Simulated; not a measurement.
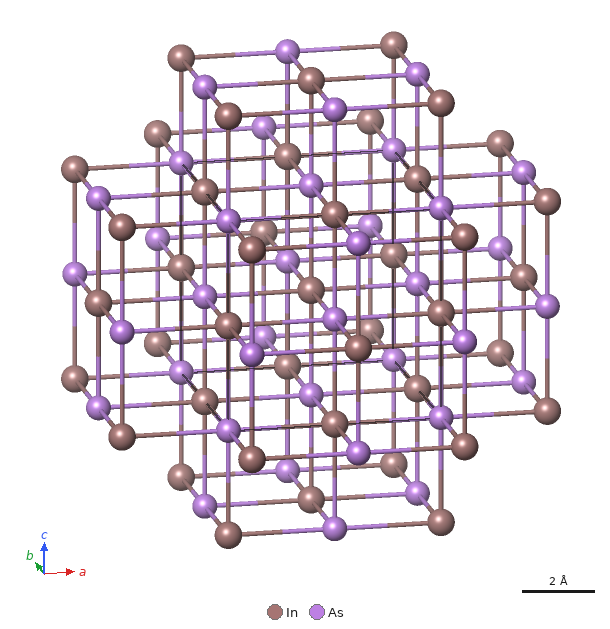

Ball-and-stick drawing of the structure, looking slightly off an axis. Atoms at the boundary of the conventional unit cell (the box) are drawn once for each face, edge or corner they touch. Every bond is drawn to its end, so some atoms lie outside the box.

Give a description of the structure.

Chemical formula InAs. It is face-centred cubic, space group Fm-3m (No. 225). Type of structure: rock salt (NaCl type). It has 8 atoms to the cell (4 In, 4 As). Each In atom has six As in an octahedral arrangement at about 3.1 Å around it. Each As atom has six In in an octahedral arrangement at about 3.1 Å around it. The bonds build a three-dimensional framework.

Source of the structure: a structure listed in the Materials Project. Earlier steps of the study may have refined or changed the cell and positions. It went into a calculation with the program.

At this level of theory the cell isn't at rest (stretched, at -9 GPa), so its distances can differ from those at equilibrium, the more so the softer the solid.

The LDA single point behind this (2 atoms in its input) took 4.5 s on one thread (processor not recorded). Command: `dft run input.yaml --threads 1 --pin off --max-ram 1331MiB --backend cpu --events-out ev --progress --plain --runs-dir out`. The program was a development build.
